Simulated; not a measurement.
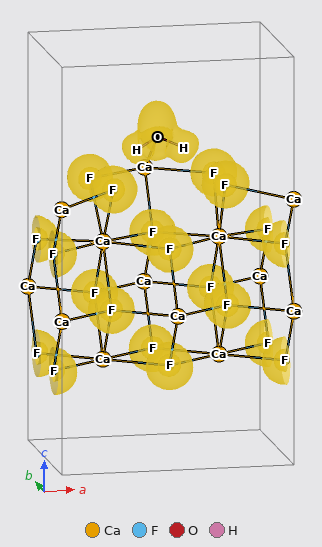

Figure 1: Ca8H2OF16 (slab). Isosurface of the electron localisation function at 0.75 (yellow), seen slightly off an axis. Core shells and regions of very low density are left out. Sticks mark near contacts.

Relaxed with some atoms held in place (force components of up to 1.3 eV/Å remain on those).

The calculation used DFT PBE+D3(BJ), scalar-relativistic, plane waves, PAW.

In a PAW calculation such maps are meaningful between the atoms, not at the nuclei.

Input file:

```
crystal:
  lattice:
    - [7.7347822761, 0.0, 0.0]
    - [0.0, 5.4693169984, 0.0]
    - [0.0, 0.0, 25.367186707]
  atoms:
    - { symbol: Ca, position: [0.25, 0.5, 0.3153680419] }
    - { symbol: Ca, position: [0.75, 0.5, 0.3153680419] }
    - { symbol: F, position: [0.5, 0.75, 0.3153680419] }
    - { symbol: F, position: [0.0, 0.75, 0.3153680419] }
    - { symbol: F, position: [0.5, 0.25, 0.3153680419] }
    - { symbol: F, position: [0.0, 0.25, 0.3153680419] }
    - { symbol: Ca, position: [0.5, 0.0, 0.391596265] }
    - { symbol: Ca, position: [0.0, 0.0, 0.391596265] }
    - { symbol: F, position: [0.75, 0.25, 0.391596265] }
    - { symbol: F, position: [0.25, 0.25, 0.391596265] }
    - { symbol: F, position: [0.75, 0.75, 0.391596265] }
    - { symbol: F, position: [0.25, 0.75, 0.391596265] }
    - { symbol: Ca, position: [0.75, 0.5, 0.4716207627] }
    - { symbol: Ca, position: [0.25, 0.5, 0.4716207627] }
    - { symbol: F, position: [0.0, 0.7487728089, 0.4678931577] }
    - { symbol: F, position: [0.5, 0.7487728089, 0.4678931577] }
    - { symbol: F, position: [0.0, 0.2512271911, 0.4678931577] }
    - { symbol: F, position: [0.5, 0.2512271911, 0.4678931577] }
    - { symbol: Ca, position: [0.0, 0.0, 0.5385825192] }
    - { symbol: Ca, position: [0.5, 0.0, 0.5385825192] }
    - { symbol: F, position: [0.25, 0.2382663608, 0.545572759] }
    - { symbol: F, position: [0.75, 0.2382663608, 0.545572759] }
    - { symbol: F, position: [0.25, 0.7617336392, 0.545572759] }
    - { symbol: F, position: [0.75, 0.7617336392, 0.545572759] }
    - { symbol: O, position: [0.7112442067, 0.8580616149, 0.666319298] }
    - { symbol: H, position: [0.75, 0.7617336392, 0.6354526509] }
    - { symbol: H, position: [0.75, 0.7617336392, 0.6971898872] }
basis:
  ecutwfc: 420
kpoints:
  mp_grid: { grid: [2, 3, 1] }
hamiltonian:
  xc: pbe
  dispersion: d3bj
scf:
  occupations: { method: gaussian, width: 0.05 }
output:
  forces: true
  eigenvalues: true
  write_density: true
  write_potential: true
  elf: true
  volumetric_format: npy
relax:
  adjacent_minimum: "off"
  f_tol: 0.04
  max_steps: 100
  constraints: [{ sites: [0, 1, 2, 3, 4, 5, 6, 7, 8, 9, 10, 11] }]
efield:
  axis: 3
  dipole_correction: true
  ramp_width: 0.04
```

Run with:

```sh
dft run input.yaml --threads 4 --pin off --max-ram 10240MiB --backend cpu --events-out ev --progress --plain --runs-dir out
```

The fields are those of the run's last geometry, not of the input's.

> Identify the bonds, lone pairs and shells in this picture.

The surface consists of 16 regions wrapped around F (the valence shell of each) and one joined region spread over several atoms (H, O), in which their bonds and any lone pairs are merged, counted in one cell of 27 atoms. Counts are for one cell; the picture repeats the cell along the surface. Profiles from the grid: O–H (0.98 Å): the ELF climbs to about 1 towards the hydrogen, as it does in any bond to H; an ordinary covalent bond to hydrogen. Ca–F (2.22 Å): the ELF peaks at about 0.80 in the valence shell of F, 0.6 Å from its nucleus, and drops to about 0.05 between the two atoms (a largely ionic contact).

> Does the calculation give a band gap?

It is gapped, with a Kohn–Sham gap of 5.0 eV on the k-point mesh (the band edges may lie off the mesh, which would make the gap smaller).

Timing: the PBE+D3(BJ) relaxation behind this (27 atoms in its input) took 19 min of wall time on 4 threads of Arm Neoverse V1, with a peak memory of 2.3 GiB. The host was shared, and the program was a development build.
